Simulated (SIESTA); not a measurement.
**A series of single points on HfS$_{2}$**

System: HfS$_{2}$ (P-3m1, 3 atoms in the cell).
Method: Kohn-Sham DFT of a periodic cell, vdW-DF-cx, PseudoDojo 0.4 standard, converted to PSML, no spin polarisation (SIESTA 5.4.2).

The 7 runs differ only in the geometry, by an even scaling of the cell at fixed fractional positions. The structure derives from a Materials Project entry.

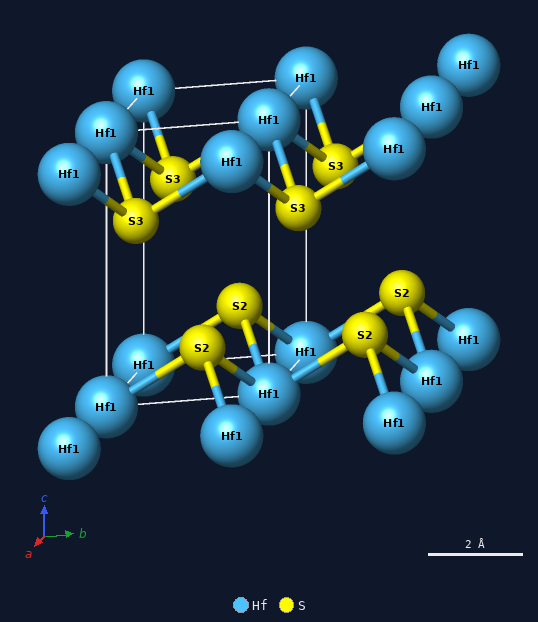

Figure 1. The structure of run 4 (ball-and-stick view of the cell of the calculation, repeated 2 × 2 × 1, seen slightly off an axis; atoms are numbered from 1 in the order of the input).

### Input of run 4
```
SystemName                      HfS2
SystemLabel                     HfS2
NumberOfSpecies                 2
NumberOfAtoms                   3
%block ChemicalSpeciesLabel
  1  72 Hf
  2  16 S
%endblock ChemicalSpeciesLabel

LatticeConstant                 1.0 Ang
%block LatticeVectors
     3.6396641800     0.0000000000     0.0000000000
    -1.8198320900     3.1520416411     0.0000000000
     0.0000000000     0.0000000000     6.0555624700
%endblock LatticeVectors
AtomicCoordinatesFormat         Fractional
%block AtomicCoordinatesAndAtomicSpecies
     0.0000000000     0.0000000000     0.0000000000  1  Hf
     0.3333333333     0.6666666667     0.2360479500  2  S
     0.6666666667     0.3333333333     0.7639520500  2  S
%endblock AtomicCoordinatesAndAtomicSpecies

%block kgrid.MonkhorstPack
    8   0   0  0.0
    0   8   0  0.0
    0   0   5  0.0
%endblock kgrid.MonkhorstPack
XC.Functional                   VDW
XC.Authors                      BH
PAO.BasisSize                   DZP
PAO.EnergyShift                 0.002 Ry
Mesh.Cutoff                     800 Ry
OccupationFunction              FD
ElectronicTemperature           0.05 eV
MaxSCFIterations                120
SCF.MustConverge                false
SCF.Mixer.Method                Pulay
SCF.Mixer.Weight                0.25
SCF.Mixer.History               8
SCF.DM.Tolerance                5.0e-05
SCF.H.Tolerance                 1.0e-03 eV
WriteForces                     true
Charge.Mulliken                 end
```

Command:
```bash
siesta HfS2.fdf > HfS2.out 2>&1
```

Lattice vectors (Å) and fractional positions of run 4:
```
   3.639664    0.000000    0.000000
  -1.819832    3.152042    0.000000
   0.000000    0.000000    6.055562
Hf  0.000000  0.000000  0.000000
S   0.333333  0.666667  0.236048
S   0.666667  0.333333  0.763952
```

Run 5 differs from it as follows:
```diff
-     3.6396641800     0.0000000000     0.0000000000
-    -1.8198320900     3.1520416411     0.0000000000
-     0.0000000000     0.0000000000     6.0555624700
+     3.6637686188     0.0000000000     0.0000000000
+    -1.8318843094     3.1729166974     0.0000000000
+     0.0000000000     0.0000000000     6.0956667015
```

### Results, with one run withheld

```csv
run,volume per atom (Å³),"free energy per atom, from the lowest run given (meV)",pressure (GPa),gap on the mesh (eV)
1,21.768,26.02,6.64,0.92
2,22.231,10.59,4.10,0.96
3,22.694,2.15,1.80,0.99
4,23.157,0.00,−0.26,1.02
5,23.620,?,?,?
6,24.084,12.12,−3.79,1.05
7,24.547,25.30,−5.29,1.07
```

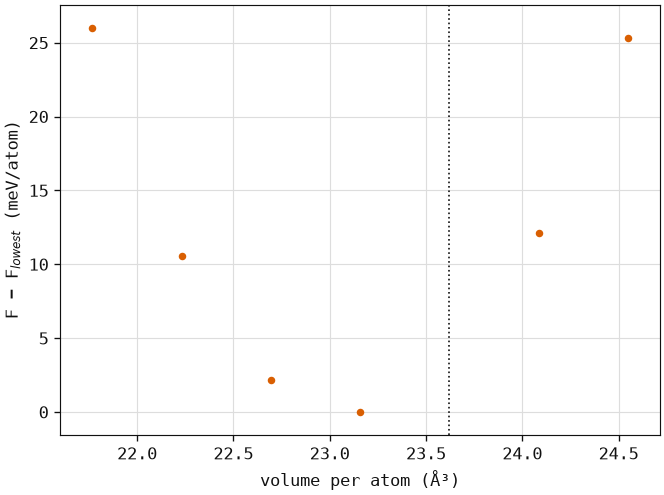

Figure 2. Free energy per atom of the runs given; the dotted line marks run 5.

Fit the runs given and predict run 5.

A cubic polynomial in V^(−2/3) (the Birch–Murnaghan form), fitted to the 6 runs given, misses them by under 0.01 meV per atom. With x = V^(−2/3) − 0.12348 Å⁻², it reads F = −0.02292 + 356.31 x + 1.0556e+06 x² + 1.1867e+06 x³ (meV per atom). At run 5 it gives 3.50 meV per atom, and the run itself gives 3.51. The slope of the fit gives a pressure −dF/dV of −2.12 GPa there, and the run prints −2.12 GPa. The fit has its minimum at 23.094 Å³ per atom, where V d²F/dV² gives 98.9 GPa. Cell shape and fractional positions are held, so this is the stiffness under even scaling; the relaxed bulk modulus wasn't computed and can be far lower in a crystal of layers, chains or molecules like this one. The gap on the mesh goes, without turning, from 0.92 eV in run 1 to 1.07 eV in run 7; run 5 has 1.03 eV. These are gaps of this functional on this mesh, which can miss the band edges; they aren't the measured gap.

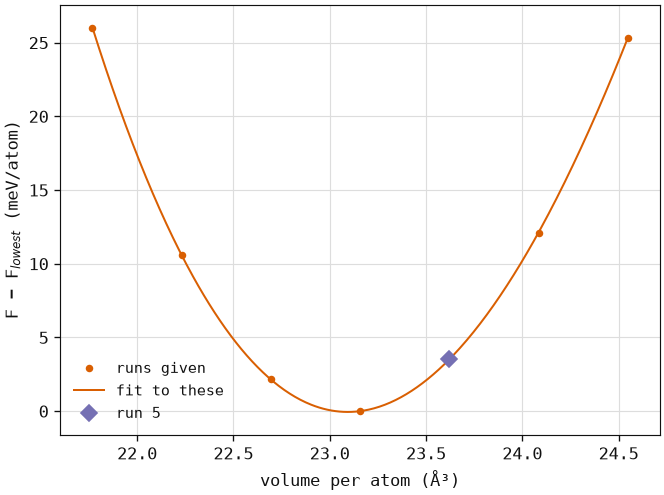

Figure 3. The fit and the withheld run.

### Some lines of the output (run 5)
```
[...]
outcell: Cell volume (Ang**3)        :     70.8611
stepf: Fermi-Dirac step function
siesta: Etot    =     -2134.969426
siesta: FreeEng =     -2134.969426
        iscf     Eharris(eV)        E_KS(eV)     FreeEng(eV)     dDmax    Ef(eV) dHmax(eV)
siesta: E_KS(eV) =            -2138.4435
siesta: E_KS - E_eggbox =     -2138.4435
siesta: Etot    =     -2138.443534
siesta: FreeEng =     -2138.443536
siesta:         Fermi =      -5.348944
siesta: Cell volume =         70.861105 Ang**3
    Orbital volume contribution        =           3.097121 eV
```

Notes on the run: xc_check: WARNING: Pseudopotential generated with GGA PBE functional. Points of doubt noted for this run: mulliken charges of long orbitals. Spin–orbit coupling is left out, which matters for Hf. With a small basis of atomic orbitals these values can differ much from converged plane-wave results.

Cost: 7 timed runs behind this (vdW-DF-cx single point; inputs of 3 atoms) took 71 to 88 s of wall time each (median 76 s), on one thread of Arm Neoverse V2. Launch command of the longest: `siesta < HfS2.fdf > HfS2.out 2>&1`. The hosts were shared with other jobs.
